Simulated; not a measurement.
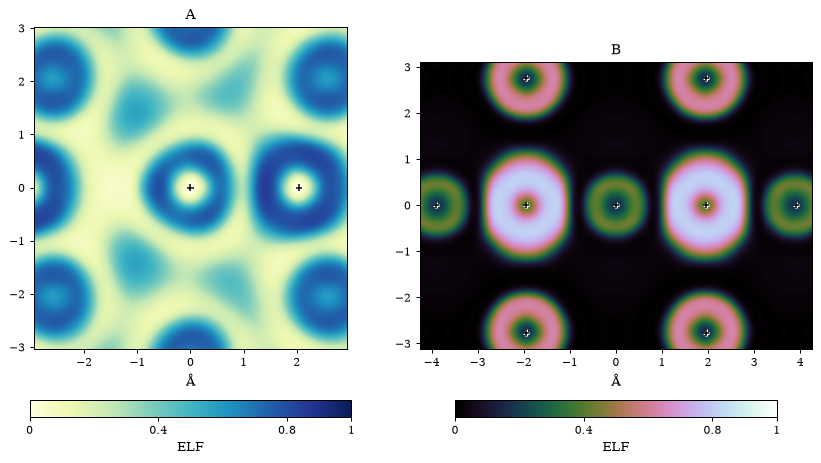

The ELF of 2 systems, each on a plane through atoms (crosses mark nuclei in the plane).

Level of theory: Kohn-Sham DFT of a periodic cell, PBEsol, built-in PAW.

System 1: NaMgF3, the (110) plane of the conventional cell. Space group Pm-3m; a cell that goes back to a database of computed crystals (as listed there, or changed since), not necessarily the ambient phase.

System 2: TaN, the (011) plane of the conventional cell. Space group P-62m; computed pressure about −4 GPa in this cell.

```
CELL_PARAMETERS angstrom
5.19600 0.00000 0.00000
-2.59800 4.49987 0.00000
0.00000 0.00000 2.91100
ATOMIC_POSITIONS crystal
Ta 0.33333 0.66667 0.50000
Ta 0.66667 0.33333 0.50000
Ta 0.00000 0.00000 0.00000
N 0.39285 0.00000 0.00000
N 0.60715 0.60715 0.00000
N 0.00000 0.39285 0.00000
```

**Which map belongs to which system?**

Panel A is system 2, TaN: the plane holds Ta and N. Ta–N (2.04 Å): the ELF peaks at about 0.85 in the valence shell of N, 0.6 Å from its nucleus, and is about 0.30 at the midpoint. Panel B is system 1, NaMgF3: the plane holds Mg, Na and F. Mg–F (1.95 Å): the ELF peaks at about 0.80 in the valence shell of F, 0.6 Å from its nucleus, and is about 0.25 at the midpoint (an ionic contact with no shared pair).

Of two timed runs behind this (inputs of 5 to 6 atoms), the shorter took 3.8 s of wall time and the longer 7.8 s, on 2 threads of Intel Xeon 6975P-C (Granite Rapids). For example: PBEsol cell relaxation, 3.8 s. Launch command: `dft run input.yaml --threads 2 --pin off --max-ram 5632MiB --backend cpu --events-out ev --progress --plain --runs-dir out`. The hosts were shared, so the times are rough. The program was a development build.
